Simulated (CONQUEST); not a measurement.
# Energy of Ta along an even scaling of the cell

System: Ta (Im-3m, 2 atoms in the cell).
Method: Kohn-Sham DFT of a periodic cell, PBEsol, PseudoDojo NC PBEsol, no spin polarisation (CONQUEST 1.3).

The 7 runs differ only in the geometry, by an even scaling of the cell at fixed fractional positions. The structure derives from an entry of the Crystallography Open Database.

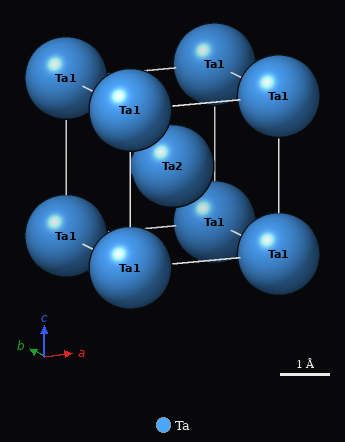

Figure 1. The structure of run 4 (spheres-only view of the cell of the calculation, seen slightly off an axis; atoms are numbered from 1 in the order of the input). An atom can appear more than once, as a periodic image.

### Input of run 4
```
IO.Title Ta
IO.Coordinates coords.dat
IO.FractionalAtomicCoords T
IO.Iprint 2
IO.Iprint_init 1
General.NumberOfSpecies 1
General.PseudopotentialType hamann
AtomMove.TypeOfRun static
AtomMove.FullStress T
Grid.PointsAlongX 32
Grid.PointsAlongY 32
Grid.PointsAlongZ 32
DM.SolutionMethod diagon
Diag.MPMesh T
Diag.GammaCentred T
Diag.MPMeshX 8
Diag.MPMeshY 8
Diag.MPMeshZ 8
Diag.kT 0.00183747
minE.SCTolerance 1e-6
SC.MaxIters 100
IO.AtomChargeOutput T
%block ChemicalSpeciesLabel
1 180.950 Ta
%endblock
```

Command:
```bash
OMP_NUM_THREADS=1 Conquest
```

Lattice vectors (Å) and fractional positions of run 4:
```
   3.302560    0.000000    0.000000
   0.000000    3.302560    0.000000
   0.000000    0.000000    3.302560
Ta  0.000000  0.000000  0.000000
Ta  0.500000  0.500000  0.500000
```

Run 2 has the same physical settings and fractional positions; its lattice vectors (Å) are:
```
   3.257925    0.000000    0.000000
   0.000000    3.257925    0.000000
   0.000000    0.000000    3.257925
```

### Results, with one run withheld

```tsv
run	volume per atom (Å³)	free energy per atom, from the lowest run given (meV)	pressure (GPa)
1	16.930	27.28	10.51
2	17.290	?	?
3	17.650	0.00	1.13
4	18.010	2.87	−3.35
5	18.371	14.53	−7.01
6	18.731	33.03	−9.37
7	19.091	58.78	−13.15
```

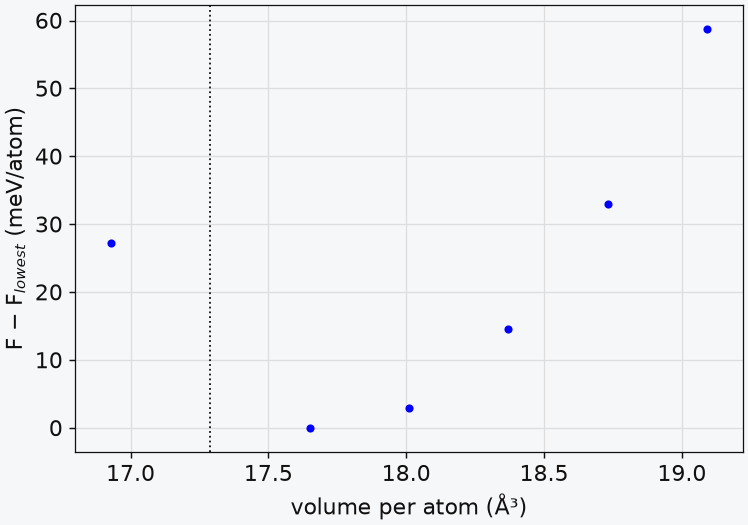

Figure 2. Free energy per atom of the runs given; the dotted line marks run 2.

What should run 2 give?

A cubic polynomial in V^(−2/3) (the Birch–Murnaghan form), fitted to the 6 runs given, misses them by at most 0.28 meV per atom. With x = V^(−2/3) − 0.14502 Å⁻², it reads F = 5.0966 − 5013.7 x + 1.1811e+06 x² + 1.1208e+07 x³ (meV per atom). At run 2 it gives 7.70 meV per atom, and the run itself gives 8.72. The slope of the fit gives a pressure −dF/dV of 5.91 GPa there, and the run prints 6.33 GPa. The two needn't agree exactly: the fit is approximate, and the printed stress carries an error of its own. The fit has its minimum at 17.728 Å³ per atom, where V d²F/dV² gives 217 GPa: the bulk modulus at this level, since symmetry fixes the shape and the positions. The fit misses that run by 1.02 meV per atom.

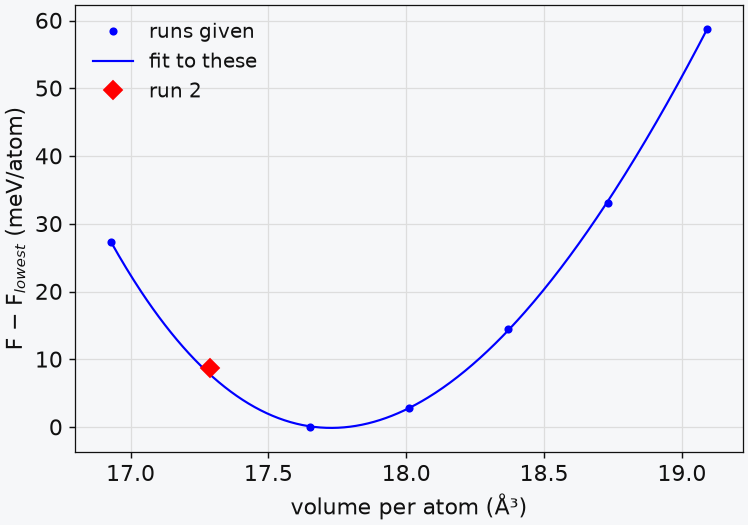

Figure 3. The fit and the withheld run.

### Some lines of the output (run 2)
```
[...]
          DFT Total Energy                 :      -130.133603715474692 Ha
          Free Energy (E-TS)               :      -130.141860552633233 Ha
          DFT Total Energy                 :      -130.140137957558807 Ha
          Free Energy (E-TS)               :      -130.141263128380928 Ha
          DFT Total Energy                 :      -130.140466536678758 Ha
          Free Energy (E-TS)               :      -130.141258400901449 Ha
          DFT Total Energy                 :      -130.140468123658366 Ha
          Free Energy (E-TS)               :      -130.141257782883656 Ha
          DFT Total Energy                 :      -130.140467526674342 Ha
          Free Energy (E-TS)               :      -130.141258189624097 Ha
          DFT Total Energy                 :      -130.140467927739394 Ha
      | Free Energy as E-TS      =      -130.141258189624097 Ha
      |* DFT total energy        =      -130.140467927739394 Ha
    force: Average pressure:      6.32834767 GPa
```

Notes: Spin–orbit coupling is left out, which matters for Ta. With a small basis of atomic orbitals these values can differ much from converged plane-wave results.

Run times: 7 timed runs behind this (PBEsol equation of state) took 56 to 75 s of wall time each (median 60 s), on one thread of Intel Xeon Platinum 8488C (Sapphire Rapids). The hosts were shared with other jobs, which can slow a run.
